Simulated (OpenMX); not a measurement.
**Energy of Al₂Pt along an even scaling of the cell**

System: Al₂Pt (3 atoms in the cell).
Method: Kohn-Sham DFT of a periodic cell, PBE, OpenMX 2013 PBE set, no spin polarisation (OpenMX 3.8.5).

The 7 runs differ only in the geometry, by an even scaling of the cell at fixed fractional positions. The structure derives from an entry of the Crystallography Open Database.

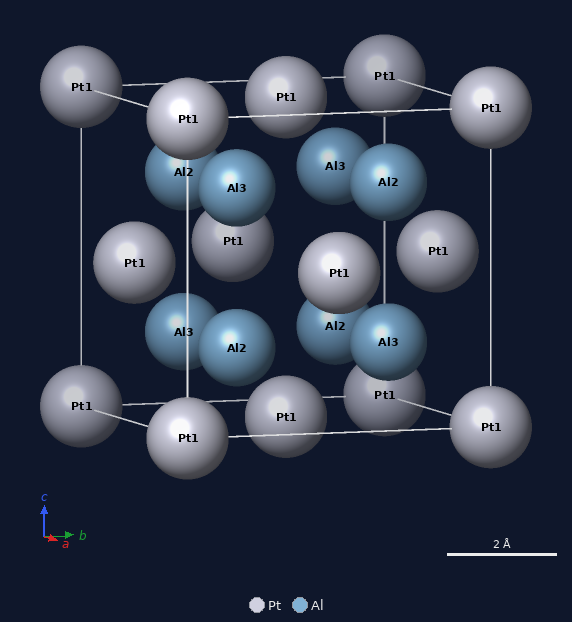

Figure 1. The structure of run 4 (spheres-only view of the cell 4 times as large as that of the calculation, set on its symmetry axes, seen slightly off an axis; atoms are numbered from 1 in the order of the input). An atom can appear more than once, as a periodic image.

### Input of run 4
```
System.CurrrentDirectory             ./
System.Name                          Al2Pt
DATA.PATH                            ./DFT_DATA13
level.of.stdout                      1
level.of.fileout                     0
Species.Number                       2
<Definition.of.Atomic.Species
  Pt  Pt7.0-s3p2d2f1         Pt_PBE13
  Al  Al7.0-s2p2d1           Al_PBE13
Definition.of.Atomic.Species>

Atoms.Number                         3
Atoms.SpeciesAndCoordinates.Unit     FRAC
<Atoms.SpeciesAndCoordinates
    1  Pt    0.0000000000    0.0000000000    0.0000000000   8.000  8.000
    2  Al    0.7500000000    0.7500000000    0.7500000000   1.500  1.500
    3  Al    0.2500000000    0.2500000000    0.2500000000   1.500  1.500
Atoms.SpeciesAndCoordinates>

Atoms.UnitVectors.Unit               Ang
<Atoms.UnitVectors
     0.0000000000    2.9550000000    2.9550000000
     2.9550000000    0.0000000000    2.9550000000
     2.9550000000    2.9550000000    0.0000000000
Atoms.UnitVectors>

scf.XcType                           GGA-PBE
scf.SpinPolarization                 off
scf.ElectronicTemperature            580.226
scf.energycutoff                     400.0
scf.maxIter                          100
scf.EigenvalueSolver                 band
scf.Kgrid                            9 9 9
scf.Mixing.Type                      rmm-diisk
scf.Init.Mixing.Weight               0.05
scf.Min.Mixing.Weight                0.001
scf.Max.Mixing.Weight                0.3
scf.Mixing.History                   25
scf.Mixing.StartPulay                8
scf.criterion                        1.0e-8
scf.stress.tensor                    on
MD.Type                              nomd
```

Command:
```bash
openmx Al2Pt.dat -nt 1 > Al2Pt.std
```

Run 6 has the same physical settings and fractional positions; its lattice vectors (Å) are:
```
   0.000000    2.993886    2.993886
   2.993886    0.000000    2.993886
   2.993886    2.993886    0.000000
```

### Results, with one run withheld

```csv
run,volume per atom (Å³),"free energy per atom, from the lowest run given (meV)"
1,16.170,48.98
2,16.514,26.07
3,16.858,10.90
4,17.202,2.51
5,17.546,0.00
6,17.890,?
7,18.234,10.71
```

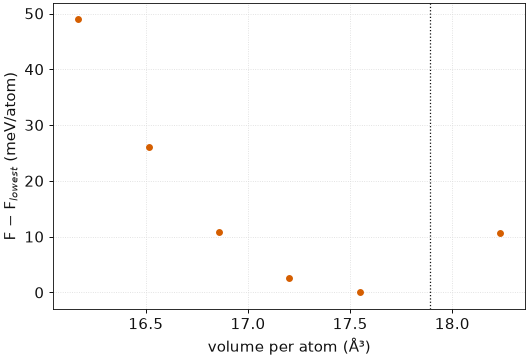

Figure 2. Free energy per atom of the runs given; the dotted line marks run 6.

Estimate the energy of run 6 from the others.

A cubic polynomial in V^(−2/3) (the Birch–Murnaghan form), fitted to the 6 runs given, misses them by at most 0.05 meV per atom. With x = V^(−2/3) − 0.15087 Å⁻², it reads F = 5.0616 + 3830.1 x + 7.3582e+05 x² + 2.4351e+06 x³ (meV per atom). At run 6 it gives 2.99 meV per atom, and the run itself gives 2.81. The fit has its minimum at 17.522 Å³ per atom, where V d²F/dV² gives 128 GPa: the bulk modulus at this level, since symmetry fixes the shape and the positions.

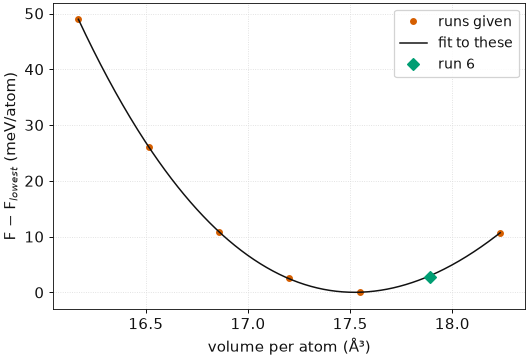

Figure 3. The fit and the withheld run.

### Some lines of the output (run 6)
```
[...]
  Cell_Volume =    362.186532846255 (Bohr^3)
        Total energy (Hartree) at MD = 1
   kloop=0
   kloop=1
   kloop=364
```

Notes: Spin–orbit coupling is left out, which matters for Pt. With a small basis of atomic orbitals these values can differ much from converged plane-wave results.

Timing: 7 timed runs behind this (PBE single point; inputs of 3 atoms) needed 3.3 to 4 min of wall time each (median 3.7 min), on one thread of Intel Xeon 6975P-C (Granite Rapids). The hosts were shared with other jobs.
